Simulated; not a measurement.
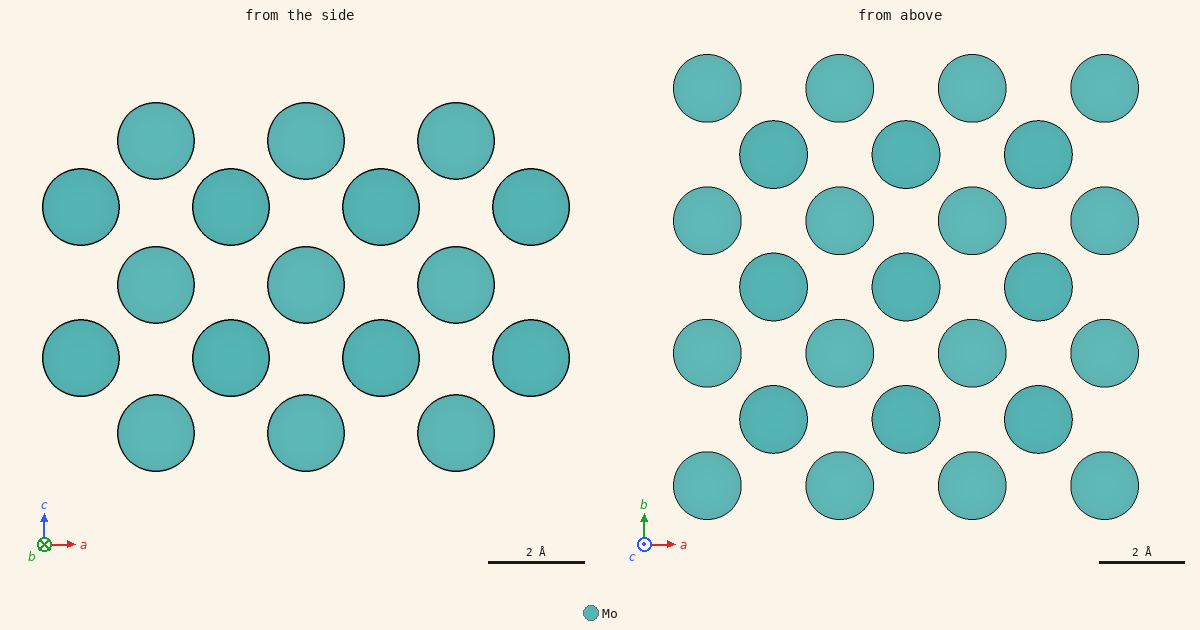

A spheres-only picture of a periodic slab, seen from the side and from above. The surface normal points up in side views; the vacuum is left out. 3×3 cells are drawn in the plane, with atoms at the edges repeated.

The cell holds 5 Mo. The slab was cut from bulk Mo (Im-3m).

**How far apart are the outermost atoms along the normal?**

About 6 Å from the lowest to the highest atom.

**Go down through the slab and list the planes.**

Five planes: Mo / Mo / Mo / Mo / Mo.

**What is the orientation of the surface?**

(1 0 0).

Level of theory and settings: DFT PBEsol, scalar-relativistic, plane waves, PAW, a 420 eV plane-wave basis, a 9×9×1 sampling of the Brillouin zone, Gaussian smearing of 0.1 eV, no spin polarisation.

**How much energy takes an electron from the Fermi level to the vacuum on each side?**

4.02 eV at the top and 4.15 eV at the bottom.

The model was built from a structure based on an entry of the Crystallography Open Database, from which, or from its relaxed cell, a slab was cut. The atoms were relaxed in a fixed cell with the program, DFT PBEsol, scalar-relativistic, plane waves, PAW, but for two held in place.

Some atoms or directions were held in place while the rest relaxed, and force components of up to 1.1 eV/Å remain.

Run time: a run of the PBEsol relaxation behind this (5 atoms in its input) needed 73 s (wall time) on one thread of Arm Neoverse V2, with a peak memory of 0.4 GiB. Command: `dft run input.yaml --threads 1 --pin off --max-ram 2560MiB --backend cpu --events-out ev --progress --plain --runs-dir out`. The host was shared, and the program was a development build.
